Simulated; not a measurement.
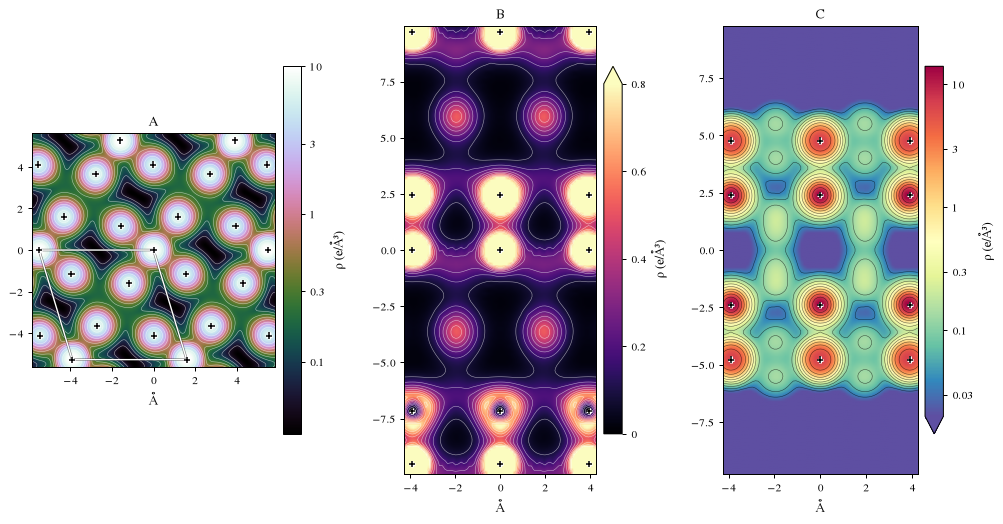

The valence charge density (pseudo) of 3 systems, each on a plane through atoms (crosses mark nuclei in the plane).

The calculation used DFT PBE, scalar-relativistic, plane waves, PAW.

System 1: CaF2 (slab), the (010) plane of the calculation cell, a cut from vacuum to vacuum. 

```xyz
12
Lattice="3.8974 0.0000 0.0000 -1.9487 3.3753 0.0000 0.0000 0.0000 26.1378" Properties=species:S:1:pos:R:3 pbc="T T T"
F     0.0000    0.0000    7.5000
Ca    1.9487    1.1251    8.2956
F     0.0000    2.2502    9.0912
F     1.9487    1.1251   10.6822
Ca    0.0000    2.2502   11.4779
F     0.0000    0.0000   12.2732
F     0.0000    2.2502   13.8645
Ca    0.0000    0.0000   14.6599
F     1.9487    1.1251   15.4555
F     0.0000    0.0000   17.0465
Ca    1.9487    1.1251   17.8422
F     0.0000    2.2502   18.6378
```

System 2: Ga2AsP, the (100) plane of the conventional cell. Space group R3m; a structure from a database of computed crystals, not necessarily the ambient phase; computed pressure about 3 GPa in this cell.

```
CELL_PARAMETERS angstrom
3.93022 0.00000 0.00000
-1.96511 3.40367 0.00000
0.00000 0.00000 19.25179
ATOMIC_POSITIONS crystal
Ga 0.66667 0.33333 0.33089
Ga 0.33333 0.66667 0.66422
Ga 0.00000 0.00000 0.99756
Ga 0.33333 0.66667 0.16916
Ga 0.00000 0.00000 0.50249
Ga 0.66667 0.33333 0.83582
P 0.33333 0.66667 0.29169
P 0.00000 0.00000 0.62502
P 0.66667 0.33333 0.95835
As 0.00000 0.00000 0.12493
As 0.66667 0.33333 0.45827
As 0.33333 0.66667 0.79160
```

System 3: TiO2, the (001) plane of the calculation cell. Space group P4₂/mnm; a structure from a database of computed crystals, not necessarily the ambient phase; computed without spin polarisation.

Match each panel to its system.

Panel A is system 3, TiO2: the plane holds Ti and O. Ti–O (1.96 Å): ρ at the midpoint is about 0.71 e/Å³. Panel B is system 2, Ga2AsP: the plane holds Ga, P and As. Ga–P (2.36 Å): ρ is about 0.55 e/Å³ halfway. Panel C is system 1, CaF2: the plane holds Ca and F. Ca–F (2.39 Å): ρ at the midpoint is about 0.21 e/Å³.

Wall-clock times: PBE single point (2 runs, 4 to 12 atoms), 16 to 98 s each on 1 to 4 threads of Intel Xeon at 2.5 GHz (Skylake/Cascade Lake); PBE cell relaxation (12 atoms), 3.5 min on 2 threads of AMD EPYC (Zen 3). Launch command of the longest: `dft run input.yaml --threads 2 --pin off --max-ram 5120MiB --backend cpu --events-out ev --progress --plain --runs-dir out`. This isn't a like-for-like benchmark. The hosts were shared, so the times are rough. The program was a development build.
